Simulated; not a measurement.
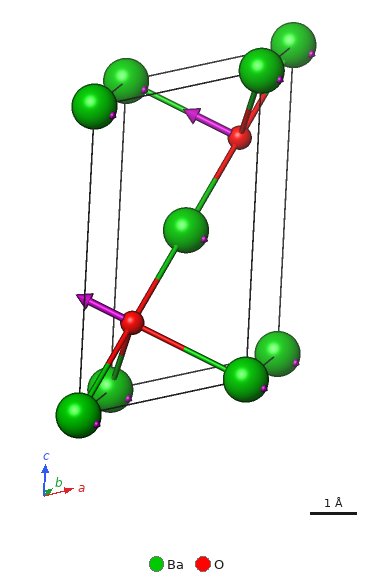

Phonons of solid BaO, at the zone centre of a doubled cell. The levels lie at 55 (×2), 72 (×3), 156, 198 (×2), 368 cm⁻¹. One mode is drawn. The purple arrows give the relative displacements of the atoms. The picture is a ball-and-stick view of the cell of the calculation, seen slightly off an axis.

Level of theory: DFT PBE, scalar-relativistic, plane waves, PAW. (plane-wave cutoff 420 eV; k-point mesh 12 × 12 × 8; occupations gaussian; smearing width 0.05 eV; no spin polarisation)

Frequencies are those without the non-analytic (LO–TO) term.

To which level does it belong?

Answer. The level at 72 cm⁻¹. This is a triply degenerate mode (one member of the set is drawn), level 2 of 5, counted from below (the three translations aside). The O sublattice moves against the Ba sublattice, along [3 −1 −1] of the drawn cell; it stretches short Ba–O bonds (2.79 Å); the kinetic energy is shared as O 90 %, Ba 10 %. It repeats in both halves of the doubled cell: it is a zone-centre mode of the crystal.

The PBE phonon run behind this needed 2.2 min of wall time on 2 threads of Intel Xeon Platinum 8488C (Sapphire Rapids), with a peak memory of 1.3 GiB. Command: `dft run input.yaml --threads 2 --pin off --max-ram 5120MiB --backend cpu --events-out ev --progress --plain --runs-dir out`. The host was shared, and the program was a development build.
